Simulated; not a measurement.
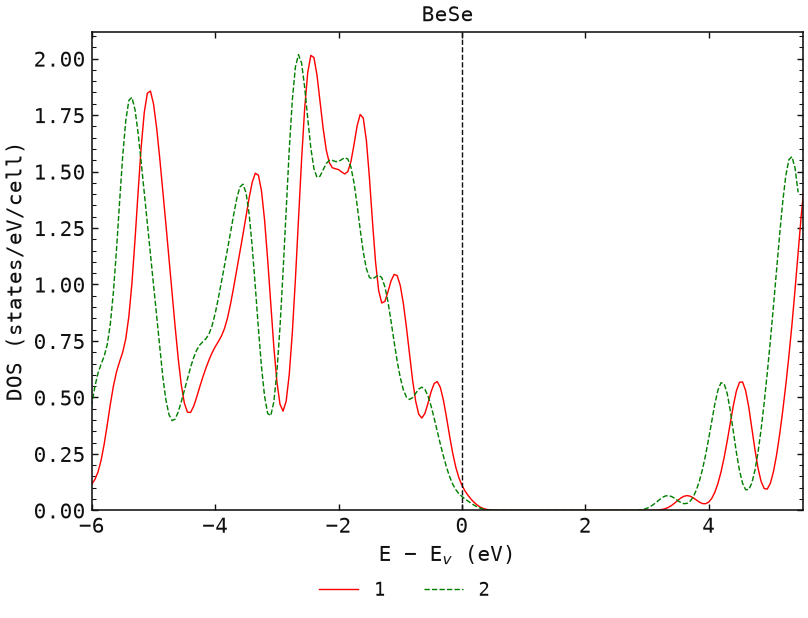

Total densities of states of BeSe, space group F-43m, 2 atoms in the cell, by two methods on the same cell. The curves are built from the levels of the k mesh with Gaussians 0.4 eV wide, which also blur the band edges. Each is counted from its own valence-band top.

> Which curve is which? The methods: r2SCANh, HSE06+SOC.

1 is r2SCANh; 2 is HSE06+SOC. r2SCANh gives a gap of 3.65 eV and HSE06+SOC gives a gap of 3.34 eV.

Settings. r2SCANh: DFT, r2SCANh, plane waves, PAW, no spin polarisation, 6×6×6 k mesh, 500 eV cutoff. HSE06+SOC: DFT, HSE06 with spin-orbit coupling, plane waves, PAW, 6×6×6 k mesh, 420 eV cutoff.

Cost: of two timed runs behind this, the shorter took 87 s of wall time and the longer 1.9 min, on one NVIDIA H100 GPU, with 2 threads of AMD EPYC 7R13 (Zen 3). Shared hosts; development build.
